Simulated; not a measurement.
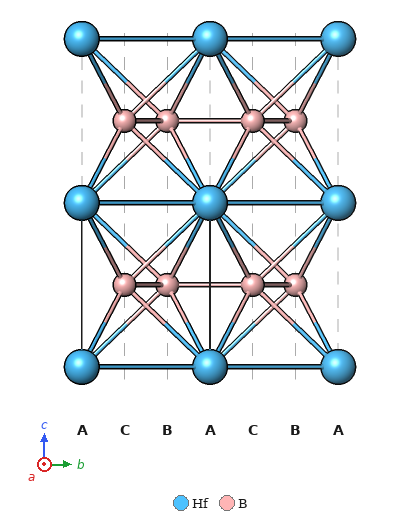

Projection along an edge of the hexagonal mesh, stacking direction c upwards. The dashed lines mark the three columns A (0, 0), B (1/3, 2/3) and C (2/3, 1/3). The sequence starts with the first layer at or above the cell's origin.

The compound is HfB₂ (space group P6/mmm, No. 191), taken as coordinates from a relaxation with the program, DFT PBE, scalar-relativistic, plane waves, PAW.

Q: Read off the stacking sequence over one period.

A: Hf(A) – B(B)+B(C) (two layers in 3.49 Å).

Run time: the PBE cell relaxation behind this (3 atoms in its input) needed 50 s on one thread of Arm Neoverse V1, with a peak memory of 0.45 GiB. The host was shared, so the time is rough. The program was a development build.
